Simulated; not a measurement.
# Geometry relaxation, with input and output: ZrO2 (part 2 of 2)

The same run, continued: ZrO2 (Fm-3m, 3 atoms in the cell); DFT PBE, scalar-relativistic, plane waves, PAW, no spin polarisation; cutoff 420 eV, 8×8×8 k-mesh, Gaussian smearing of 0.02 eV. The structure derives from a Materials Project entry.

Geometry of the input (Å; fractional positions):
```
0.0000  2.5451  2.5451
2.5451  0.0000  2.5451
2.5451  2.5451  0.0000
Zr 0.0000  0.0000  0.0000
O  0.2500  0.2500  0.2500
O  0.7500  0.7500  0.7500
```

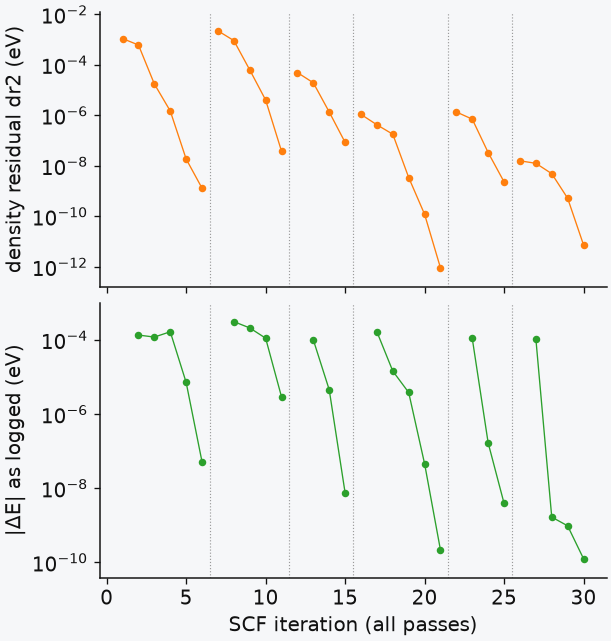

Figure 1. Convergence of the self-consistent field: density residual dr2 and size of the energy change against the SCF iteration. The dotted lines part the SCF passes of the relaxation: geometry steps, rejected trials and re-solves on a re-selected basis. The 6 passes take 4 to 6 iterations each, 30 in all.

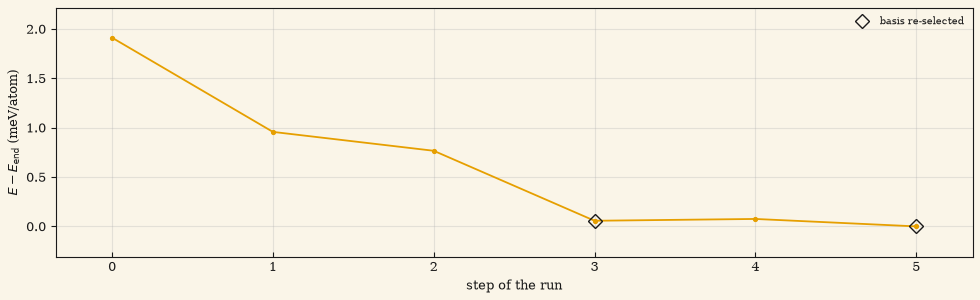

Figure 2. Progress of the relaxation, step by step (the first geometry is step 0 here and step 1 in the log).

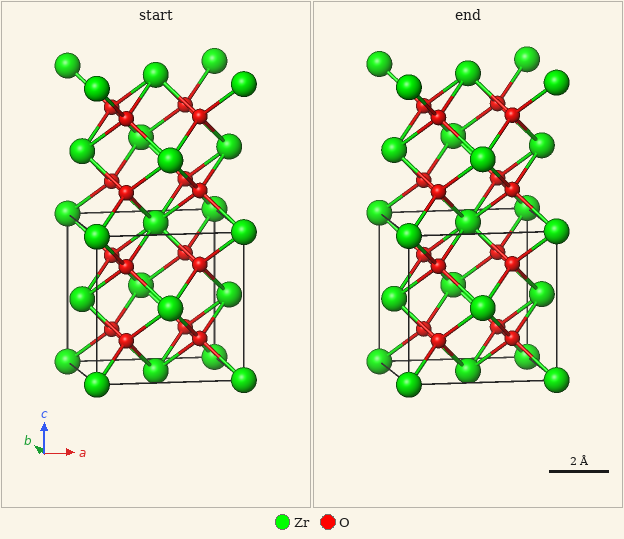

Figure 3. Before (left) and after (right) the relaxation, at one scale (ball-and-stick view of the cell 4 times as large as that of the calculation, set on its symmetry axes, repeated 1 × 1 × 2, seen at an oblique angle). The energy falls by 1.8 meV per atom in 3 geometry steps. All forces vanish by symmetry, so only the cell relaxes. Pressure: 3.69 GPa at the start and 0.00 GPa at the end. No atom moves by more than 0.005 Å relative to the cell. The drawn cell changes as follows: a = b = c 5.090 → 5.116 Å (+0.5 %); the volume changes by +1.5 %. Among the contacts that change: Zr1–O2 2.204 → 2.215 Å. The space group stays Fm-3m (No. 225). The energy change given includes the shifts at the re-selections in mid-walk, which come without any move. A last SCF at the same geometry on a re-selected plane-wave basis shifts the energy by −0.1 meV per atom. (Atoms are counted from 1 in the order of the input.)

```
basis re-selected at this cell: Δ(F+E_penalty+E_count) = -2.259e-4 eV, ΔP = +0.002 GPa vs the last step (what re-selecting the basis moved, of the pressure what is left beyond the Pulay correction that the steps carried, after the strain that the cell walked since its last selection, with what the two solves' SCF thresholds leave and, on support functions, any second-order correction that the steps lacked; it is no measure of the basis error at this ecutwfc). This SCF's stress stands 3.55e-3 GPa from its target on what of the cell is left free (relax.cell.stress_tol is 5.00e-2 GPa) and its largest allowed force component is 8.38e-18 eV/Å (relax.f_tol is 5.00e-3 eV/Å): within both
SCF converged after 5 iterations
Free energy (F): -5323.820365 eV
Harris-Foulkes:  -5323.820365 eV  (|F-HF|=1.82e-12)
Internal energy: -5323.820365 eV  (E = F + TS)
E sigma→0 (E₀):  -5323.820365 eV
Fermi energy:    13.565410 eV
--- Per-component energies (eV) ---
  E_band       = -66.652319
  E_kinetic    = 686.590880
  E_local      = -1151.672794  (includes V_loc(G=0)·N_el)
  E_nonlocal   = 171.103064
  E_hartree    = 379.851701
  E_xc         = -311.769044
  E_vxc        = -382.579646  (∫ρ·V_xc dr)
  E_paw        = -3268.712381  (= ΣΔE_a)
  E_vpaw       = -149.802183  (= ΣTr[D̂ρ^β])
  E_aug_tail   = 0.004986  (compensation charges beyond the density's cutoff)
  E_ewald      = -1829.216776
  E_smearing   = -0.000000  (= −TS)
  E_closure    = 0.000000  (closes the sum)
  Σ components = -5323.820365   (vs F -5323.820365, Δ=0.00e0)
--- Forces (eV/Å), atoms counted from 1 ---
  atom   1  Zr     0.00000000    -0.00000000    -0.00000000
  atom   2  O     -0.00000000     0.00000000    -0.00000000
  atom   3  O     -0.00000000    -0.00000000     0.00000000
  max |Σ_I F_I| component: 3.04e-18 eV/Å
--- Stress (GPa, compression-positive) ---
        0.003552      -0.000000      -0.000000
       -0.000000       0.003552      -0.000000
       -0.000000       0.000000       0.003552
  P = ⅓ Tr σ = 0.0036 GPa (0.036 kbar)
--- Band table (eV; the first three rows and the last of 29) ---
  k-point 0: bands = ["-36.2470", "-14.0640", "-14.0640", "-14.0640", "-6.2184", "-3.7137", "6.7631", "6.7631", "6.7631", "11.3792", "11.3792", "11.3792", "15.2240", "15.2240", "18.3740", "21.0878"]
  k-point 1: bands = ["-36.2407", "-14.1674", "-14.0737", "-14.0737", "-6.0106", "-3.8641", "6.9105", "6.9105", "7.1696", "11.0130", "11.1067", "11.1067", "15.4995", "15.4995", "18.8435", "20.5885"]
  k-point 2: bands = ["-36.2255", "-14.4016", "-14.0970", "-14.0970", "-5.5587", "-4.1391", "7.2734", "7.2734", "8.1325", "10.2835", "10.6251", "10.6251", "15.8959", "15.8959", "18.6217", "20.4555"]
  k-point 28: bands = ["-36.1894", "-14.5007", "-14.5007", "-14.2309", "-4.5213", "-4.5213", "7.2302", "7.3096", "9.5558", "9.5558", "10.5482", "11.7096", "16.2832", "16.4115", "18.0637", "18.0637"]
--- Relaxed structure (4 steps of the walk, 4 accepted, 2 SCFs on fresh bases) ---
  F+E_penalty+E_count = -5323.82036454 eV   max|allowed force component| = 8.384e-18 eV/Å   (the final SCF, on the basis selected at the relaxed cell)
  cell:  # Å, volume = 33.4725 Å³
    - [1.273843008223896e-35, 2.5579141804001737, 2.5579141804001737]
    - [2.557914180400174, -3.1527614453541462e-34, 2.5579141804001737]
    - [2.557914180400174, 2.5579141804001737, -3.2801457461765365e-34]
  atoms:
    - { symbol: Zr, position: [2.2818462206447355e-35, -2.475626612178437e-35, -3.2146196307391646e-35] }
    - { symbol: O, position: [0.25000000000000006, 0.25000000000000006, 0.25000000000000006] }
    - { symbol: O, position: [0.7499999999999999, 0.7500000000000001, 0.75] }
```

Trajectory as extended XYZ (Å, eV, eV/Å), 6 frames, from step=1 to step=6
```
3
Lattice="0.0000 2.5451 2.5451 2.5451 0.0000 2.5451 2.5451 2.5451 0.0000" Properties=species:S:1:pos:R:3:forces:R:3 step=1 energy=-5323.81463 pressure_GPa=3.69
Zr    0.0000    0.0000    0.0000    0.0000   0.0000   0.0000
O     1.2725    1.2725    1.2725    0.0000   0.0000   0.0000
O     3.8176    3.8176    3.8176    0.0000   0.0000   0.0000
3
Lattice="0.0000 2.5598 2.5598 2.5598 0.0000 2.5598 2.5598 2.5598 0.0000" Properties=species:S:1:pos:R:3:forces:R:3 step=2 energy=-5323.81749 pressure_GPa=-0.67
Zr    0.0000    0.0000    0.0000    0.0000   0.0000   0.0000
O     1.2799    1.2799    1.2799    0.0000   0.0000   0.0000
O     3.8398    3.8398    3.8398    0.0000   0.0000   0.0000
3
Lattice="0.0000 2.5576 2.5576 2.5576 0.0000 2.5576 2.5576 2.5576 0.0000" Properties=species:S:1:pos:R:3:forces:R:3 step=3 energy=-5323.81807 pressure_GPa=-0.01
Zr    0.0000    0.0000    0.0000    0.0000   0.0000   0.0000
O     1.2788    1.2788    1.2788    0.0000   0.0000   0.0000
O     3.8363    3.8363    3.8363    0.0000   0.0000   0.0000
3
Lattice="0.0000 2.5576 2.5576 2.5576 0.0000 2.5576 2.5576 2.5576 0.0000" Properties=species:S:1:pos:R:3:forces:R:3 step=4 energy=-5323.82019 pressure_GPa=0.10
Zr    0.0000    0.0000    0.0000    0.0000   0.0000   0.0000
O     1.2788    1.2788    1.2788    0.0000   0.0000   0.0000
O     3.8363    3.8363    3.8363    0.0000   0.0000   0.0000
3
Lattice="0.0000 2.5579 2.5579 2.5579 0.0000 2.5579 2.5579 2.5579 0.0000" Properties=species:S:1:pos:R:3:forces:R:3 step=5 energy=-5323.82014 pressure_GPa=0.00
Zr    0.0000    0.0000    0.0000    0.0000   0.0000   0.0000
O     1.2790    1.2790    1.2790    0.0000   0.0000   0.0000
O     3.8369    3.8369    3.8369    0.0000   0.0000   0.0000
3
Lattice="0.0000 2.5579 2.5579 2.5579 0.0000 2.5579 2.5579 2.5579 0.0000" Properties=species:S:1:pos:R:3:forces:R:3 step=6 energy=-5323.82036 pressure_GPa=0.00
Zr    0.0000    0.0000    0.0000    0.0000   0.0000   0.0000
O     1.2790    1.2790    1.2790    0.0000   0.0000   0.0000
O     3.8369    3.8369    3.8369    0.0000   0.0000   0.0000
```

Results in brief

| quantity | value |
| --- | --- |
| outcome | converged |
| space group (tolerance 0.01 Å) | Fm-3m (225) |
| electrons treated | 24 |
| free energy | −5323.8204 eV |
| Fermi energy | 13.565 eV |
| gap on the k-point mesh | 3.32 eV |
| pressure | 0.00 GPa |
| final volume | 33.47 Å³ |
| largest force (length of the vector) at the end | under 0.001 eV/Å |
| final cell | a = 3.617 Å, b = 3.617 Å, c = 3.617 Å, α = 60.00°, β = 60.00°, γ = 60.00° |
| hardware | 1 thread of Intel Xeon (Sapphire Rapids), 16 GiB of memory available, shared host |
| wall time | 5.7 s |
| peak memory | 0.37 GiB |
